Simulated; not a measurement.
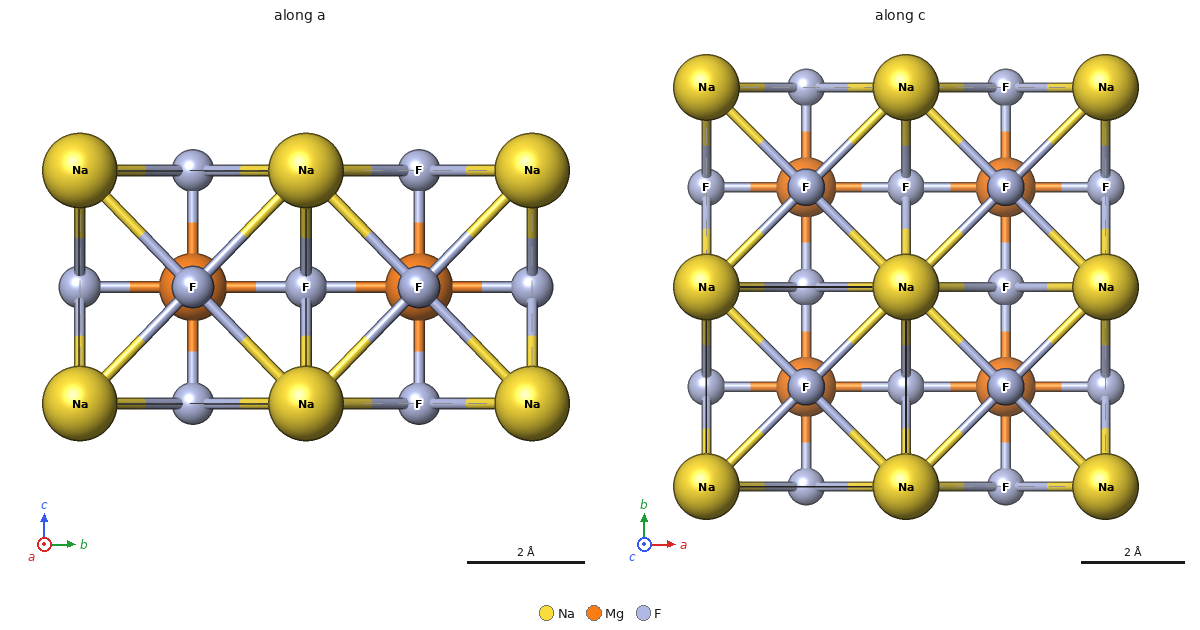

Structure drawing (ball-and-stick), viewed along the a axis and along the c axis. A block of 2×2×1 cells is shown, with one conventional unit cell in solid outline.

NaMgF3, space group P4/mmm (No. 123), a = 3.89 Å, b = 3.89 Å, c = 4.01 Å, α = 90.00°, β = 90.00°, γ = 90.00°.

Level of theory and settings: unnamed code, DFT PBE, scalar-relativistic, plane waves, PAW, a kinetic-energy cutoff of 420 eV, the zone sampled with 6×6×6 points, Gaussian smearing of 0.05 eV, no spin polarisation.

> Classify it as metallic or gapped, with the value.

An insulator at this level, with a gap of 5.98 eV on the k-mesh (the true edges may lie between mesh points, so the gap can be somewhat smaller).

> What is the pressure at this volume?

The computed pressure is 1.5 GPa (compressed: it would expand). The stress isn't hydrostatic: its largest component is 2.5 GPa in size.

Starting structure: a structure listed in the Materials Project. The cell was then strained or its atoms displaced on purpose. It was the input of a calculation with the program.

Timing: the PBE single point behind this (5 atoms in its input) needed 2.6 s of wall time on one thread (processor not recorded). The program was a development build.
